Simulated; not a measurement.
In2O3. A set of calculations on one system.

Space group R-3c; the calculation finds a residual pressure of about 2 GPa at this fixed cell. This isn't the usual form at ambient conditions.

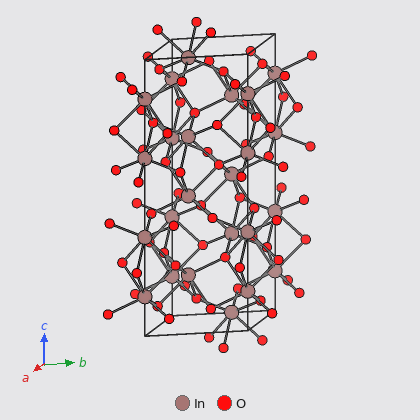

The conventional cell.

```xyz
30
Lattice="5.4870 0.0000 0.0000 -2.7435 4.7519 0.0000 0.0000 0.0000 14.5100" Properties=species:S:1:pos:R:3 pbc="T T T"
In    2.7435    1.5839   10.0212
In    0.0000    0.0000    5.1846
In    0.0000    3.1679    0.3479
In    2.7435    1.5839    6.9071
In    0.0000    3.1679   11.7438
In    0.0000    0.0000    2.0704
In    2.7435    1.5839   14.1621
In    0.0000    0.0000    9.3254
In    0.0000    3.1679    4.4888
In    0.0000    0.0000   12.4396
In    2.7435    1.5839    2.7662
In    0.0000    3.1679    7.6029
O     4.3787    1.5839    8.4641
O     1.6351    3.1679   13.3009
O     1.6351    0.0000    3.6275
O     1.9260    3.0000    8.4641
O    -0.8176    4.5840   13.3009
O    -0.8176    1.4161    3.6275
O     1.9260    0.1679    8.4641
O    -0.8176    1.7519   13.3009
O     1.9259    3.3358    3.6275
O     3.8519    0.0000   10.8825
O     1.1084    1.5839    1.2091
O    -1.6352    3.1679    6.0459
O     3.5611    0.1679    1.2091
O     0.8175    1.7519    6.0459
O    -1.9259    3.3358   10.8825
O     0.8176    1.4161   10.8825
O     3.5611    3.0000    1.2091
O     0.8175    4.5840    6.0459
```

These are results of DFT r2SCAN, scalar-relativistic, plane waves, PAW, not measurements.

Core electrons are frozen (PAW), so the maps are meaningful between the atoms, not at the nuclei.

Part 1: Bonding charge

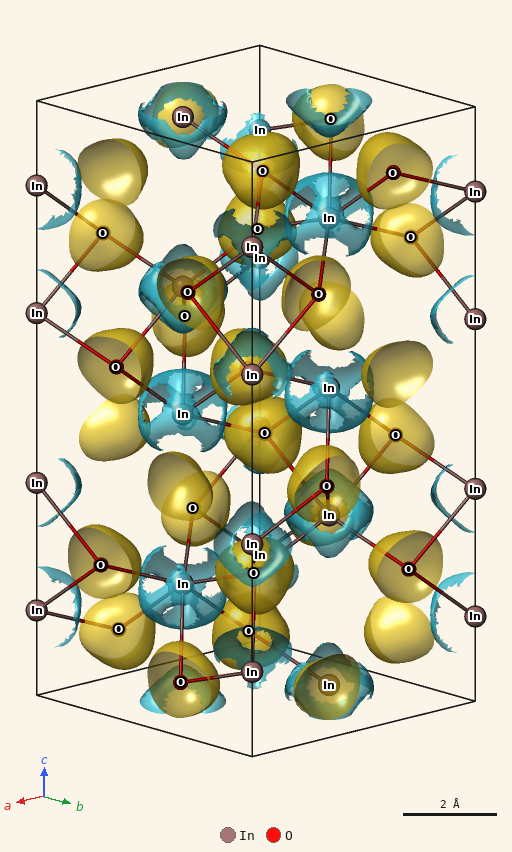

Deformation density (self-consistent density less superposed neutral spherical atoms): yellow surfaces at +0.1 and cyan ones at −0.1 e/Å³, in the conventional cell seen at an oblique angle (the regions close to the nuclei are left out). Cores are masked to 0.9 Å (In) and 0.6 Å (O).

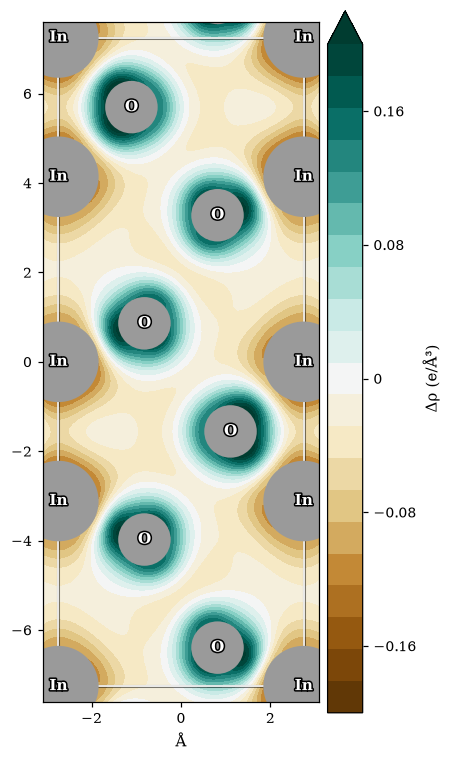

Also shown: a map on the (100) plane of the conventional cell, with grey discs over the atomic cores.

Question: What does the deformation density say about the bonding?

Answer: In–O (2.12 Å): Δρ is about zero at the midpoint (close to a masked core, so read it with care). In–In (3.11 Å): Δρ is −0.05 e/Å³ at the midpoint. Over the whole cell, outside the masked cores, the largest gain lies at the edge of the masked core of O, and the largest loss lies at the edge of the masked core of In. The rearranged charge, half the integral of |Δρ|, is about 0.36 e an atom. Bader charges: In +1.96 and O −1.30 e.

Part 2: States by energy

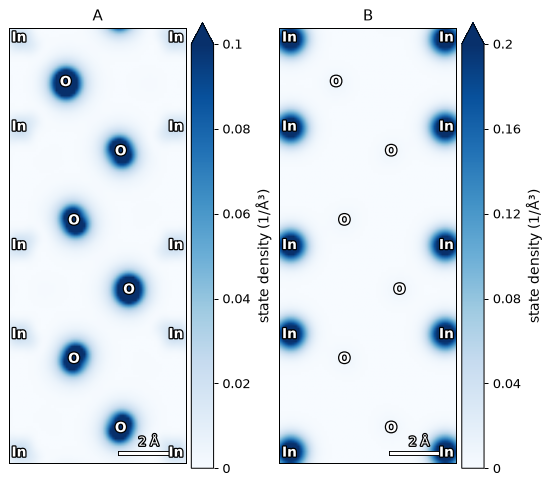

In2O3: densities of the states in two energy windows, on the (100) plane of the conventional cell.

Question: The windows, about the valence-band maximum, are −12.7 to −11.0 eV and −0.6 to 0.0 eV. Which panel shows which?

Answer: Panel A: −0.6 to 0.0 eV, the top of the valence band, mainly O 2p (95 %).
Panel B: −12.7 to −11.0 eV, a separate group of bands, mainly In 4d (95 %).
The characters are Löwdin shares on a minimal set of atomic orbitals.

Part 3: Change of volume

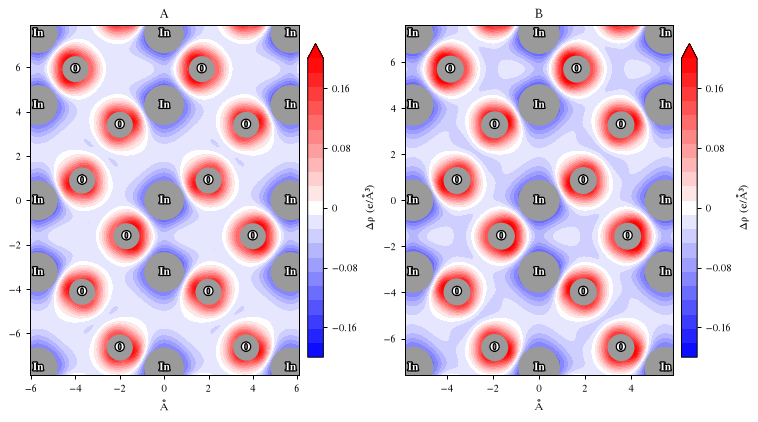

In2O3: deformation density on the (100) plane of the conventional cell at two volumes, with the same fractional coordinates and one colour scale. Grey discs cover the cores.

Question: How do the two volumes compare, and how does the bonding charge respond?

Answer: A is the larger cell: A has 112 % of the volume of B. The pressure is 2 GPa in B and −15 GPa in A. Bader charges in B: In +1.96 and O −1.30 e; in A: In +1.92 and O −1.28 e. The rearranged charge is 0.36 e an atom in B and 0.36 e in A.

Part 4: Putting it together

Charge passes from In (Pauling electronegativity 1.78) to O (3.44), the direction that the scale predicts; the Bader charges fall short of whole formal charges, as they usually do. The two pressures give a mean stiffness −ΔP/Δln V of about 147 GPa over this range, with the atoms held at their fractional positions.

Run times: 38 s (base cell), 5.2 s (state densities) and 35 s (scaled cell), on 2 threads of Intel(R) Xeon(R) 6975P-C (Granite Rapids) (shared host).
